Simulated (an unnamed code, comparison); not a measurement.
System: B (alpha-rhombohedral), space group R-3m (No. 166).

How it was computed, with the unnamed code: density functional and related methods for the ideal system with static nuclei, beside a published experiment.

| setting | value |
| --- | --- |
| measurement temperature | 90 K |

The measurement: single-crystal X-ray diffraction; crystal grown from Pt-B mixture at high pressure.

Settings: LDA: 420 eV, k mesh 9×9×9, own relaxed cell; PBE: 420 eV, k mesh 9×9×9, own relaxed cell; PBE+D3(BJ): 420 eV, k mesh 9×9×9, own relaxed cell; PBEsol: 420 eV, k mesh 6×6×6, own relaxed cell; r2SCAN: 500 eV, k mesh 9×9×9, own relaxed cell.

What does the calculation give for the lattice constant a (R-3m, standard setting, hexagonal axes) by several levels of theory beside the measured value? The cases: LDA; PBE; PBE+D3(BJ); PBEsol; r2SCAN.

The measured value is 4.9085 ± 0.0002 Å. About equally near: PBE; r2SCAN. From nearest to farthest: PBE 4.899 (−0.2 %); r2SCAN 4.899 (−0.2 %); PBEsol 4.876 (−0.7 %); PBE+D3(BJ) 4.861 (−1.0 %); LDA 4.841 (−1.4 %) (values in Å). All levels lie below the measurement.

```
    source  lattice constant (Å)
       LDA                 4.841
       PBE                 4.899
PBE+D3(BJ)                 4.861
    PBEsol                 4.876
    r2SCAN                 4.899
  measured                 4.909
```

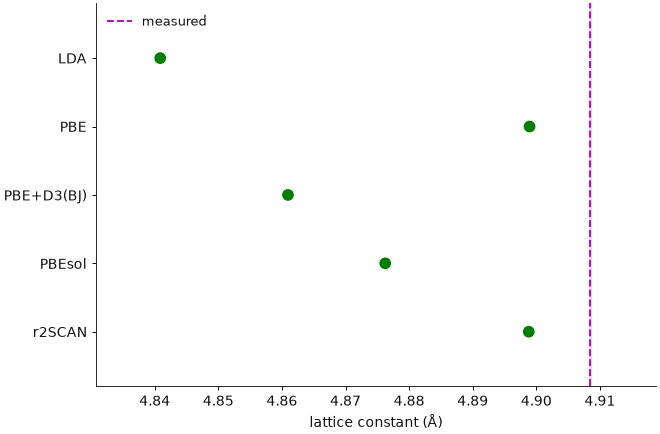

Caveats: about the measurement and the calculation: same hexagonal axis of the same phase; measured at 90 K against static nuclei; runs made as convergence tests (coarser mesh, lower cutoff, thinner slab) are left out here.

Notes kept with the whole set of runs made for this paper; some concern runs or levels that aren't shown here:
- The levels marked 'coarse k mesh' or 'cutoff lowered' are unconverged on purpose, to show what the saving costs.

Wall times with 12 atoms in the input, where recorded: PBEsol single point, 2 s on 4 threads; PBE single point (2 runs), 0.85 to 9.8 s each on 1 to 2 threads; PBEsol cell relaxation (2 runs), 3 to 11 s each on 4 threads; PBE cell relaxation (3 runs), 7.6 to 15 s each on 1 to 2 threads; PBE+D3(BJ) cell relaxation, 13 s on 2 threads; LDA cell relaxation, 13 s on 2 threads; r2SCAN cell relaxation, 20 s on 2 threads. They ran on various AMD EPYC and Arm Neoverse processors. Each time covers all that its run computed. The hosts were shared with other jobs. The unnamed code was a development build.
